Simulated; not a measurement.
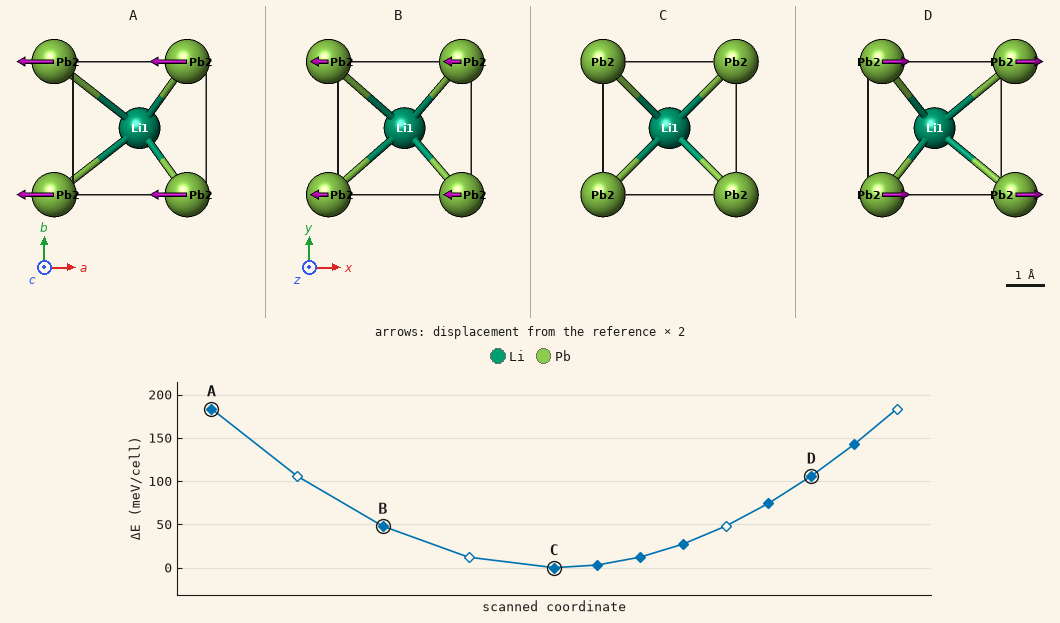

A scan of crystalline LiPb (Pm-3m) along one coordinate. Hollow markers are points alike by symmetry, not computed again. The picture is a ball-and-stick view of the cell of the calculation, seen along the c axis. Purple arrows: displacements from the reference.

Method: DFT r2SCAN, scalar-relativistic, plane waves, PAW. (plane-wave cutoff 500 eV; k-point mesh 14 × 14 × 14; occupations gaussian; smearing width 0.15 eV; no spin polarisation). Energies (free energies at the smearing named) are counted from the cell as listed in its source, which wasn't relaxed.

Which coordinate changes from frame to frame?

Answer. The whole Pb sublattice is shifted rigidly, along Cartesian [1 0 0], all else fixed. In the frames the displacement is −0.50 Å (A), −0.25 Å (B), 0.00 Å (C), 0.375 Å (D). The lowest computed point lies at the displacement 0.00 Å (0.0 meV/cell). The curvature at zero is about 1.6 eV/Å² per cell. The well is symmetric. At the highest point the shortest interatomic distance is 2.79 Å, against 3.05 Å in the reference. The distortion takes the space group from Pm-3m to P4mm.

Cost: 9 of the runs behind this (r2SCAN single point; inputs of 2 atoms) took 14 to 54 s of wall time each (median 37 s), on one thread of Arm Neoverse V1. Launch command: `dft run input.yaml --threads 1 --pin off --max-ram 2560MiB --backend cpu --events-out ev --progress --plain --runs-dir out`. The hosts were shared with other jobs. The program was a development build.
